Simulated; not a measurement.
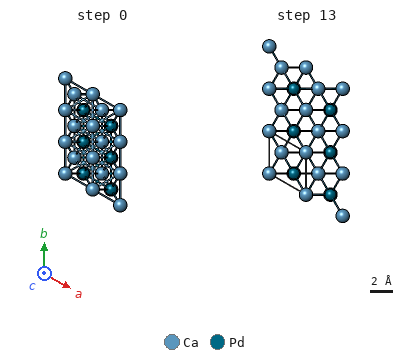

The structure of crystalline CaPd (a generated structure, set up in R-3m) (coarse preliminary run) before (left) and after (right) a relaxation, at one scale.

A ball-and-stick model of the conventional cell (3 times the calculation's cell), repeated 2 × 3 × 1 with one cell outlined, seen along the c axis. Lengths and directions refer to the drawn axes.

Case: Cu → Ca on all its sites, cell and atoms relaxed.

All numbers below come from DFT PBEsol, scalar-relativistic, plane waves, PAW. (plane-wave cutoff 420 eV; k-point mesh 9 × 9 × 9; occupations gaussian; smearing width 0.1 eV; no spin polarisation; cell and atoms relaxed; force threshold 0.05 eV/Å; at most 60 steps)

> What changed between the two?

After 10 accepted moves (13 points after the start) the energy has fallen by 339 meV per atom. All forces vanish by symmetry, so only the cell relaxes. Pressure: 11.12 GPa at the start and 0.16 GPa at the end. The SCF was repeated 3 times at an unchanged geometry on a basis and grid sized afresh for the cell, which shifted the energy by 14.2 meV per atom at most. No atom moves by more than 0.005 Å relative to the cell. The drawn cell changes as follows: a = b 2.973 → 3.973 Å (+33.6 %), c 13.984 → 10.392 Å (−25.7 %); the volume changes by +32.7 %. Near-neighbour distances that change, for instance: Pd–Pd 2.973 → 3.973 Å, Ca–Ca 2.973 → 3.973 Å, Ca–Pd 2.895 → 2.874 Å. Bond angles that change, for instance: Ca–Pd–Ca 118.2° → 92.6°, Pd–Ca–Pd 118.2° → 92.6°, Pd–Ca–Pd 61.8° → 87.4°. The space group stays R-3m (No. 166). The run took about 50 core-seconds on a shared host.
